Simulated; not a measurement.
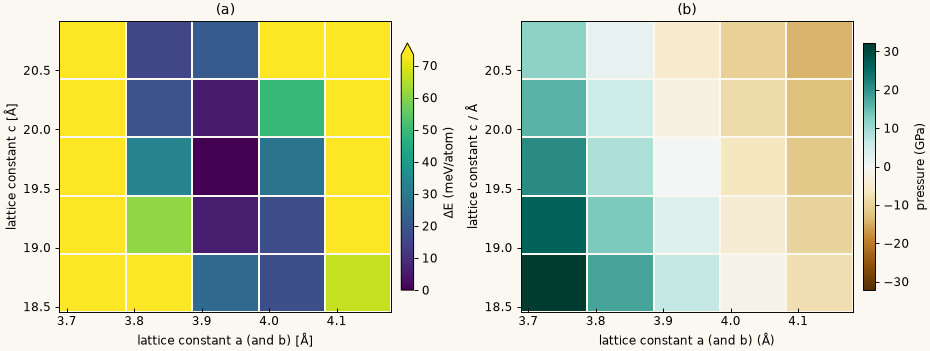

TePt (R-3m, No. 166; 4 atoms in the cell). 
- The energy is mapped over the lattice constants a and c of the conventional cell.
- The first coordinate is: lattice constant a (and b); the second: lattice constant c.
- Nothing is relaxed (fractional coordinates fixed).
- The grid has 5 × 5 points.
- All energies are given in meV/atom relative to the lowest grid point.
- Method: DFT LDA, scalar-relativistic, plane waves, PAW. Settings: cutoff 420 eV, k-mesh 12×12×12, gaussian smearing 0.15 eV, no spin polarisation.

Panel (a) is the energy; panel (b) is the computed pressure, in GPa.

The picture shows one coloured cell a grid point, one colour for all values above the top of the scale.

Question: How does the pressure vary over the map, and what is it at the lowest grid point?

Answer: It runs from −14.2 GPa at lattice constant a (and b) = 4.132 Å, lattice constant c = 20.67 Å to 32.2 GPa at lattice constant a (and b) = 3.738 Å, lattice constant c = 18.70 Å. At the lowest grid point, lattice constant a (and b) = 3.935 Å, lattice constant c = 19.69 Å, it is 0.0 GPa.

PAW datasets: the set soft_1.

The run behind this (4 atoms in its input) took 16 min of wall time on 2 threads of Arm Neoverse N1. Command: `dft run input.yaml --threads 2 --pin off --max-ram 4096MiB --backend cpu --events-out ev --progress --plain --runs-dir out`. The host was shared, so the time is rough. The program was a development build.
